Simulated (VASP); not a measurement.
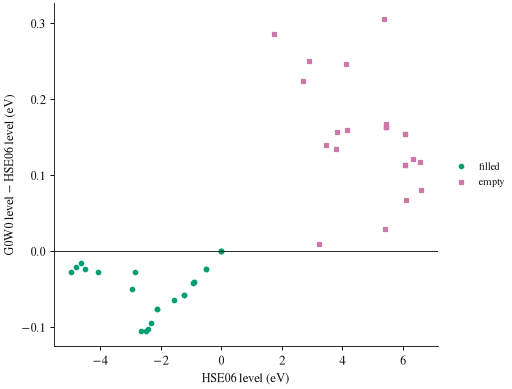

Change of each level from HSE06 to G0W0 against its HSE06 energy, both sets counted from their own valence top.

System: zincblende CdTe, space group F-43m (No. 216), 2 atoms in the primitive cell; cubic a = 6.410 Å. Starting point: HSE06, VASP PAW PBE potentials, release 64 (Cd_GW, Te_GW), no spin polarisation, no spin-orbit coupling, 4×4×4 k mesh, 450 eV cutoff, Gaussian smearing of 0.01 eV (VASP). Many-body step: G0W0 with GW iterations 1, cutoff of the response function 80 eV, frequency points 50 and empty bands 106.

> What does G0W0 do to the gap?

Over the k points that were corrected, the smallest gap goes from 1.76 eV in HSE06 (direct at Γ) to 2.04 eV in G0W0 (direct at Γ), a change of +0.28 eV (+16 %).

> What are the quasiparticle weights at the band edges?

The quasiparticle weight (renormalisation factor) lies between 0.76 and 0.80 for the top filled and first empty levels.

> Is the correction a rigid shift of the empty levels?

Counted from the valence top, the lowest empty level moves by +0.28 eV at Γ, +0.22 eV at L and +0.01 eV at X; over the 8 points that were corrected the shifts run from +0.01 to +0.28 eV: a spread of 0.27 eV on a mean of 0.17 eV, so one scissor shift doesn't describe this level. The top filled level also moves against the valence top, by −0.10 eV at W.

| k point | HSE06 direct gap (eV) | G0W0 direct gap (eV) |
| --- | --- | --- |
| Γ | 1.76 | 2.04 |
| L | 3.58 | 3.84 |
| X | 5.34 | 5.42 |

The k mesh is coarse (spacing up to 0.42 Å⁻¹), so the values aren't converged, least of all with exact exchange. Bands, screening cutoff and mesh are small and nothing is extrapolated, so the quasiparticle values aren't converged. The PAW data sets were made with another functional. Spin-orbit coupling is left out, which matters for Te. The cell was derived from a database entry in an earlier step, so it needn't be the measured one.

Time and hardware: the VASP run behind this (2 atoms in its input) needed 28 min (wall time) on one MPI rank of Intel Xeon Platinum 8488C (Sapphire Rapids). Launch command: `mpirun -np 1 vasp_std > vasp.out`. The host was shared with other jobs, which can slow a run.
